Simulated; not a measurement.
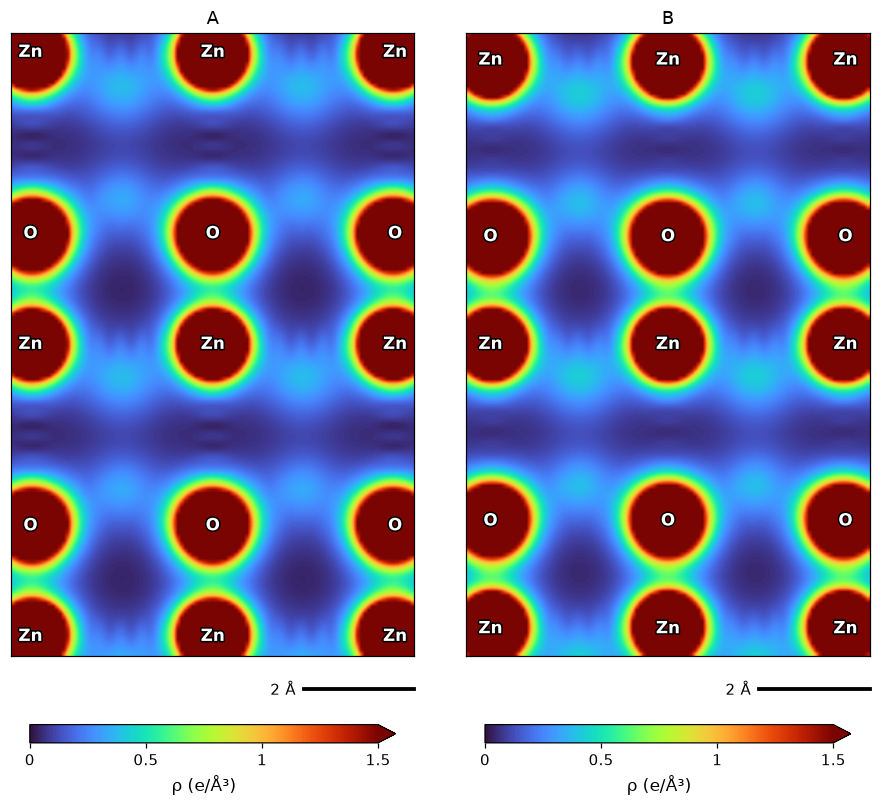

ZnO. The valence pseudo-density of two cells that differ in size, on the (010) plane of each (indices in the axes of the calculation cell), at one length scale and on one colour scale: A has 12.4 Å³ an atom and B 11.4.

These are results of an electronic-structure code, Kohn-Sham DFT of a periodic cell, revPBE, built-in PAW, not measurements.

The density is the valence pseudo-density of a PAW calculation; it isn't the true density close to the nuclei.

> What does the compression do to the bonding and the properties?

From the larger cell to the smaller, the shortest Zn–O contact goes from 2.00 to 1.95 Å, and the density at its midpoint from 0.56 to 0.66 e/Å³; the pressure goes from 2.7 to 15 GPa; the Kohn–Sham gap goes from 0.82 eV to 0.93 eV.

Cost: of two timed runs behind this (revPBE single point; inputs of 4 atoms), the shorter took 7.5 s of wall time and the longer 9.4 s, on 2 threads of Intel Xeon at 2.5 GHz (Skylake/Cascade Lake). The hosts were shared with other jobs. The program was a development build.
